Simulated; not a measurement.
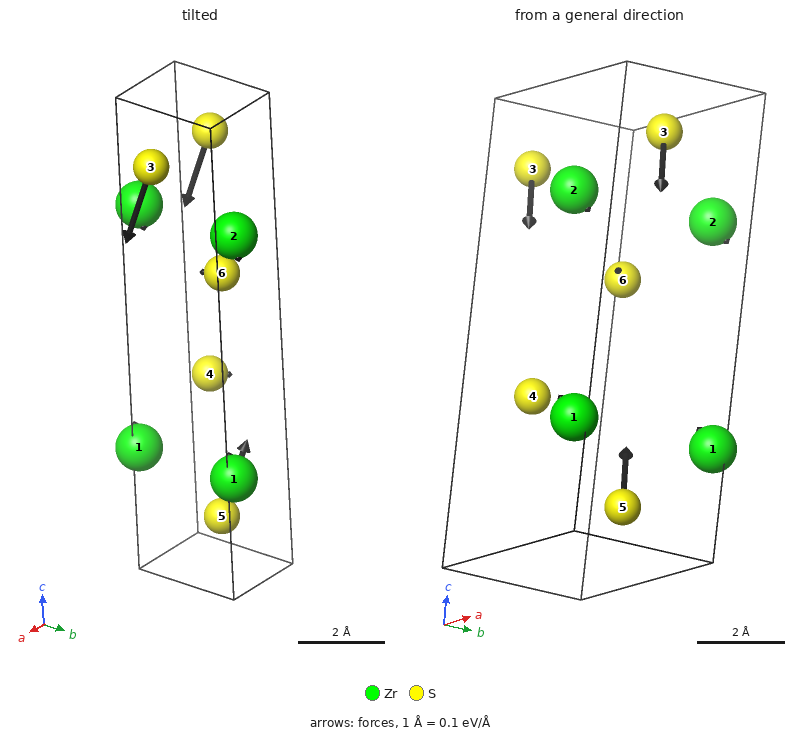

Crystal structure, spheres-only style, seen slightly off an axis and from a general direction. The edges of the simulation cell are marked. The arrows are the computed forces on the atoms.

System: ZrS2. The calculation used an electronic-structure code, DFT PBEsol, scalar-relativistic, plane waves, PAW, with a 420 eV plane-wave basis, k-grid 9×9×3, Gaussian smearing of 0.05 eV, no spin polarisation.

Question: Has this structure been optimised to equilibrium?

Answer: No. The atoms still feel forces of up to about 0.16 eV/Å, above a usual threshold of 0.01 to 0.03 eV/Å.

Question: Which atom is pushed hardest?

Answer: S3 and S5, about 0.16 eV/Å.

The model was built from a structure as deposited in the Crystallography Open Database. The cell was then strained or its atoms displaced on purpose. It went into a calculation with the program.

Timing: a run of the PBEsol single point behind this (6 atoms in its input) needed 14 s of wall time on 2 threads of Arm Neoverse V1, with a peak memory of 0.63 GiB. The host was shared, so the time is rough. The program was a development build.
